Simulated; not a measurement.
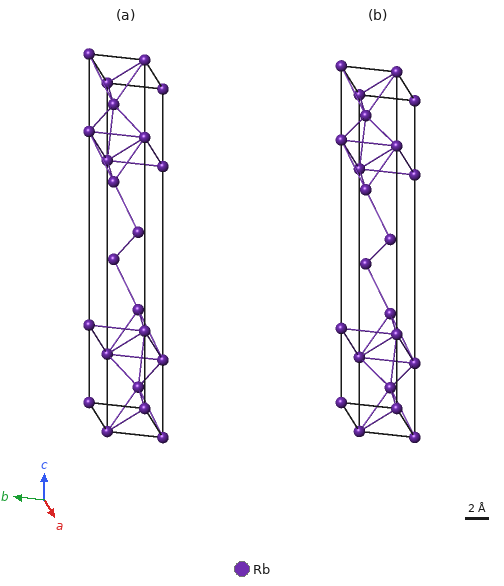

Left: a symmetric starting cell of Rb (made from another compound by putting Rb in place of K). Right: the same structure after one change, at the same scale. The picture is a ball-and-stick view of the conventional cell (3 times the calculation's cell), seen from a free direction. Lengths and directions refer to the drawn axes.

Level of theory: DFT PBE, scalar-relativistic, plane waves, PAW. (plane-wave cutoff 420 eV; k-point mesh 12 × 12 × 12; occupations gaussian; smearing width 0.1 eV; no spin polarisation)

What was changed?

The cell is strained by −3.4 % along c and −0.4 % across it (volume −4.2 %) and atoms are displaced by 0.07 Å relative to the cell. No relaxation follows. The starting cell wasn't computed here and needn't be at equilibrium, so the pressure needn't be due to the change alone.

What does the change do?

Some distances before and after: Rb–Rb 5.002 → 4.766 to 4.942 Å, Rb–Rb 5.027 → 5.006 Å. The space group stays R-3m (No. 166). The pressure is 0.2 GPa (not all of it need come from the change, since the unchanged cell can be under pressure at this level too). The largest forces, 0.054 eV/Å, act on 2 Rb atoms of the calculation's cell. The forces point straight back along the displacements (cosine −1.00).

Timing: the PBE single point behind this (3 atoms in its input) took 92 s of wall time on one thread (processor not recorded). Command: `dft run input.yaml --threads 1 --pin off --max-ram 1331MiB --backend cpu --events-out ev --progress --plain --runs-dir out`. The program was a development build.
